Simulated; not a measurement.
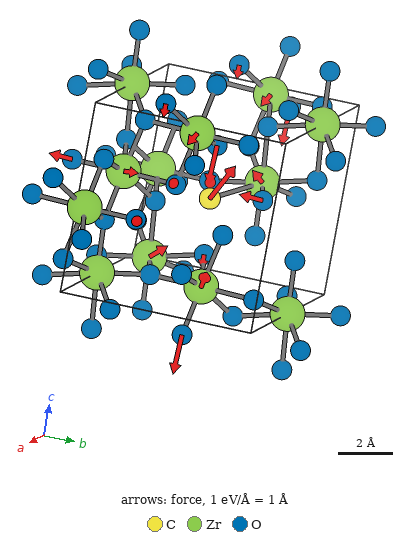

Starting geometry of a defect cell of composition Zr7CO16 with the computed forces as red arrows. A ball-and-stick model of the cell of the calculation (origin shifted), seen slightly off an axis.

Computed with an electronic-structure code, DFT PBE, scalar-relativistic, plane waves, PAW.

Input file:
```yaml
crystal:
  lattice:
    - [-4.2974407741, 0.0, -5.2917550941]
    - [5.1895664815, 5.2420801746, -0.011986386]
    - [5.1895664815, -5.2420801746, -0.011986386]
  atoms:
    - { symbol: C, position: [0.2100338419, 0.4452362339, 0.4890297915] }
    - { symbol: Zr, position: [0.2100338419, 0.9452362339, 0.9890297915] }
    - { symbol: Zr, position: [0.7100338419, 0.4890297915, 0.9452362339] }
    - { symbol: Zr, position: [0.7100338419, 0.9890297915, 0.4452362339] }
    - { symbol: Zr, position: [0.2899661581, 0.0109702085, 0.5547637661] }
    - { symbol: Zr, position: [0.2899661581, 0.5109702085, 0.0547637661] }
    - { symbol: Zr, position: [0.7899661581, 0.0547637661, 0.0109702085] }
    - { symbol: Zr, position: [0.7899661581, 0.5547637661, 0.5109702085] }
    - { symbol: O, position: [0.1499981753, 0.6943158908, 0.52066632] }
    - { symbol: O, position: [0.1499981753, 0.1943158908, 0.02066632] }
    - { symbol: O, position: [0.6499981753, 0.02066632, 0.6943158908] }
    - { symbol: O, position: [0.6499981753, 0.52066632, 0.1943158908] }
    - { symbol: O, position: [0.9755306553, 0.3906502659, 0.1338962514] }
    - { symbol: O, position: [0.9755306553, 0.8906502659, 0.6338962514] }
    - { symbol: O, position: [0.5244693447, 0.3661037486, 0.6093497341] }
    - { symbol: O, position: [0.5244693447, 0.8661037486, 0.1093497341] }
    - { symbol: O, position: [0.4755306553, 0.1338962514, 0.8906502659] }
    - { symbol: O, position: [0.4755306553, 0.6338962514, 0.3906502659] }
    - { symbol: O, position: [0.0244693447, 0.1093497341, 0.3661037486] }
    - { symbol: O, position: [0.0244693447, 0.6093497341, 0.8661037486] }
    - { symbol: O, position: [0.3500018247, 0.47933368, 0.8056841092] }
    - { symbol: O, position: [0.3500018247, 0.97933368, 0.3056841092] }
    - { symbol: O, position: [0.8500018247, 0.8056841092, 0.97933368] }
    - { symbol: O, position: [0.8500018247, 0.3056841092, 0.47933368] }
  host:
    lattice:
      - [5.1895664815, 0.0, -0.011986386]
      - [0.0, 5.2420801746, 0.0]
      - [-0.8921257074, 0.0, 5.3037414801]
    atoms:
      - { symbol: Zr, position: [0.7242321835, 0.9562064424, 0.7899661581] }
      - { symbol: Zr, position: [0.7242321835, 0.5437935576, 0.2899661581] }
      - { symbol: Zr, position: [0.2757678165, 0.4562064424, 0.7100338419] }
      - { symbol: Zr, position: [0.2757678165, 0.0437935576, 0.2100338419] }
      - { symbol: O, position: [0.0649840355, 0.1736495708, 0.8500018247] }
      - { symbol: O, position: [0.0649840355, 0.3263504292, 0.3500018247] }
      - { symbol: O, position: [0.549015862, 0.2567540145, 0.0244693447] }
      - { symbol: O, position: [0.450984138, 0.7567540145, 0.4755306553] }
      - { symbol: O, position: [0.549015862, 0.2432459855, 0.5244693447] }
      - { symbol: O, position: [0.450984138, 0.7432459855, 0.9755306553] }
      - { symbol: O, position: [0.9350159645, 0.6736495708, 0.6499981753] }
      - { symbol: O, position: [0.9350159645, 0.8263504292, 0.1499981753] }
basis:
  ecutwfc: 420
  xc_grid: 2
kpoints:
  mp_grid: { grid: [2, 2, 2], shift: [0.5, 0.5, 0.5] }
hamiltonian:
  xc: pbe
scf:
  occupations: { method: gaussian, width: 0.02 }
output:
  forces: true
  stress: false
  eigenvalues: true
  charged_corrections: { defect_position: [0.21003384, 0.44523623, 0.48902979] }
  write_density: true
  write_potential: true
  elf: true
  volumetric_format: npy
relax:
  adjacent_minimum: "off"
  f_tol: 0.03
  max_steps: 40
```

Launched with:
```bash
dft run input.yaml --threads 8 --pin off --max-ram 16384MiB --backend cpu --events-out ev --progress --plain --runs-dir out
```

### What follows when this structure is relaxed?

It isn't relaxed: the largest force vector, on C1, is 1.84 eV/Å. The final displacements follow the starting forces only in part (cosine between the two patterns 0.67). Over 12 accepted moves (13 points after the start) the energy falls by 10.929 eV per cell of the calculation. Largest force component: 1.7 eV/Å at the start, 0.017 eV/Å at the end. The line search rejected the trial step at point 10 of the run, counted from 0. The largest move is that of C1, 1.29 Å along [−1 1 2]. By element the largest moves are C 1.29 Å, O 0.36 Å, Zr 0.22 Å. The cell doesn't change. Near-neighbour distances that change, for instance: C1–O24 2.167 → 1.315 Å, C1–O9 2.083 → 1.284 Å, C1–O21 2.058 → 1.285 Å, C1–Zr8 3.366 → 2.606 Å. New near contacts form: C1–O21 (2.06 → 1.28 Å), C1–O24 (2.17 → 1.31 Å), C1–O9 (2.08 → 1.28 Å). Bond angles that change, for instance: Zr4–O24–Zr8 145.8° → 131.3°, Zr5–O14–Zr8 101.8° → 113.2°, Zr5–O9–Zr8 109.5° → 98.7°. The run took 47 s on 8 threads of Arm Neoverse V2, on a shared host, peak memory 0.85 GiB.

Limits of the set-up: the periodic images lie only 6.8 Å apart, so the values are limited by the cell's size.
